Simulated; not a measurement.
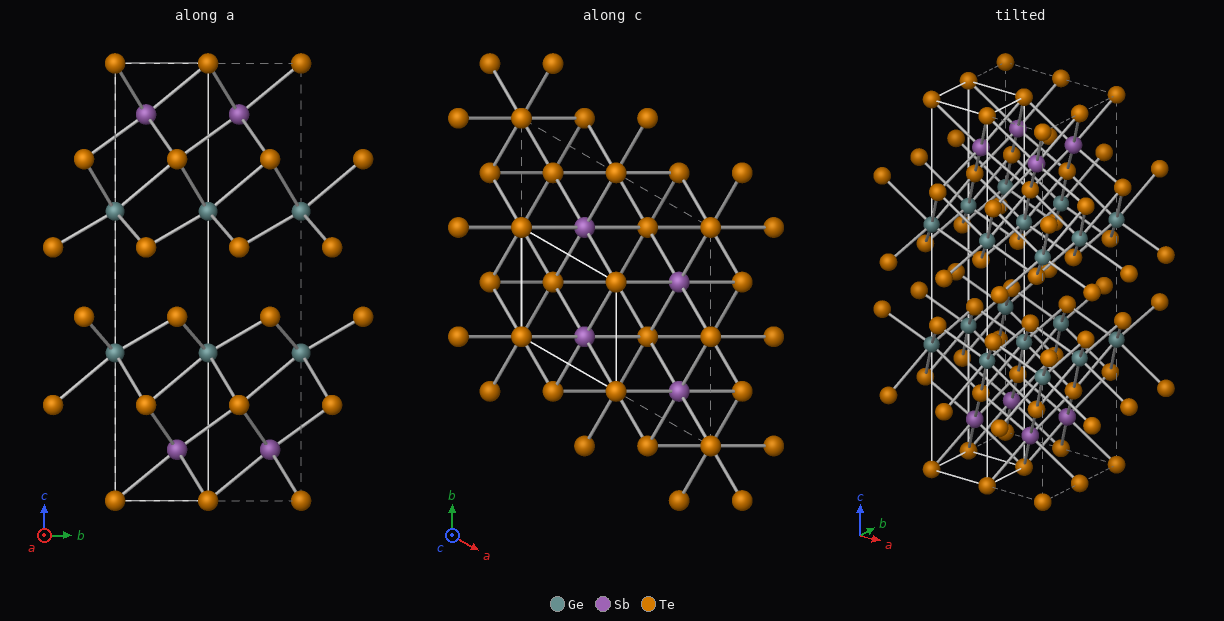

Ball-and-stick drawing of the structure, looking along the a axis, along the c axis and slightly off an axis. A block of 2×2×1 cells is shown, with one conventional unit cell in solid outline. Some neighbours outside the box are added.

Summary of the structure:

The stoichiometry is Ge₂Sb₂Te₅. It belongs to space group P-3m1 (No. 164) and has a primitive hexagonal lattice. The cell comprises 1 formula unit: 2 Ge, 2 Sb, 5 Te. Ge sits among six Te in a distorted octahedral arrangement. Each Sb has six Te in an octahedral arrangement. Te takes three kinds of site: 1a with six Sb in a distorted octahedral arrangement; 2d with three Ge and three Sb in a distorted octahedral arrangement; 2d with three Ge in a trigonal pyramidal arrangement. The bonds build Ge2Sb2Te5 layers parallel to (001).

Provenance: a structure listed in the Materials Project. The cell was then strained or its atoms displaced on purpose. It went into a calculation with the program.

At this level of theory the run's own cell isn't at rest (compressed, at 12 GPa and force components up to 1.1 eV/Å), so its distances can differ from those at equilibrium, the more so the softer the solid.

Time and hardware: the PBEsol single point behind this (9 atoms in its input) took 29 s on 2 threads of AMD EPYC 7R43 (Zen 3), with a peak memory of 1.2 GiB. Launch command: `dft run input.yaml --threads 2 --pin off --max-ram 5120MiB --backend cpu --events-out ev --progress --plain --runs-dir out`. The host was shared with other jobs. The program was a development build.
